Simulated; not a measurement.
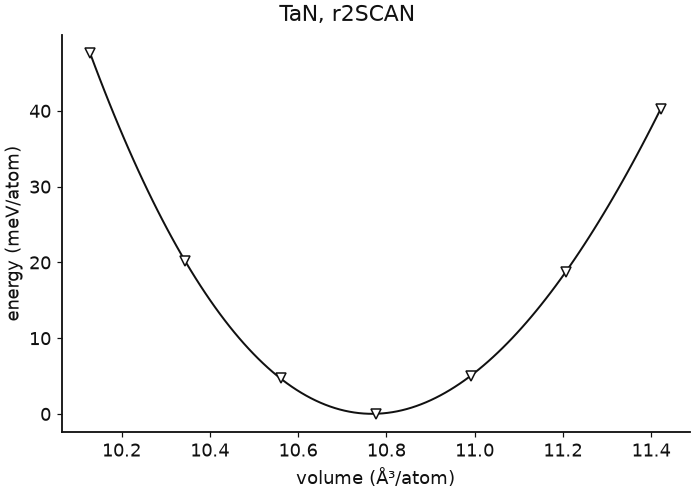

The picture above shows the energy against volume for TaN, space group P-6m2 (No. 187).

Cell as given: a = 2.938 Å, b = 2.938 Å, c = 2.883 Å, α = 90.00°, β = 90.00°, γ = 120.00°; 2 atoms.

How it was computed, with an electronic-structure code: plane-wave DFT, no spin polarisation; energies at scaled volumes of the given cell, shape and fractions fixed, counted from the fit's minimum, third-order Birch-Murnaghan fit. Level: r2SCAN.

```csv
setting,value
k mesh,10×10×9
occupations,Fermi–Dirac
smearing width,0.05 eV
potentials,built-in PAW
wave cutoff,500 eV
density cutoff,2000 eV
```

This calculation gives: equilibrium volume 10.77 Å³/atom and bulk modulus 361 GPa.

Now the level changes from r2SCAN to LDA. The second calculation uses wave cutoff 420.0 eV. How do these quantities change?

The equilibrium volume falls from 10.77 to 10.43 Å³/atom (−3.2 %) and the bulk modulus rises from 361 to 382 GPa (+5.8 %).

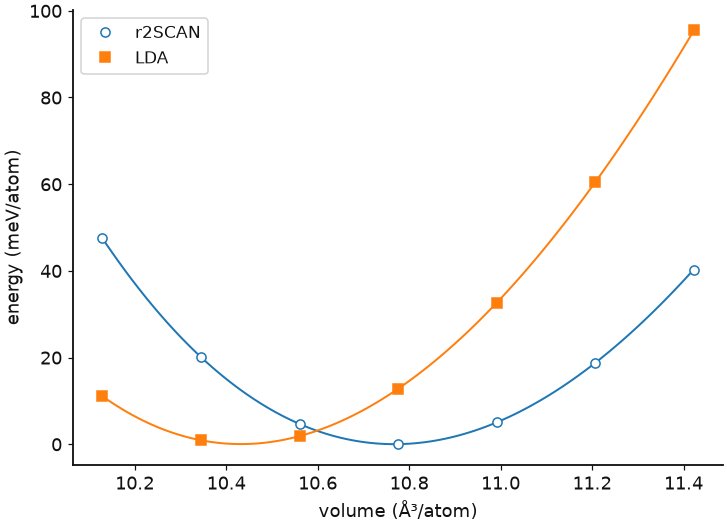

The two results together.

For both, limits of the calculation: the atomic fractions, and in a volume scan the shape, are frozen while scaling, which makes layered, chain and framework solids too stiff.

V0 and the bulk modulus come from third-order Birch–Murnaghan fits.

Wall-clock times with 2 atoms in the input: LDA single point (7 runs), 0.97 to 1.4 s each; r2SCAN single point (7 runs), 2.1 to 3.3 s each; LDA equation of state, 8.3 s; r2SCAN equation of state, 18 s. They ran on 2 threads of AMD EPYC 7R13 (Zen 3). Each time covers all that its run computed. The hosts were shared with other jobs. The program was a development build.
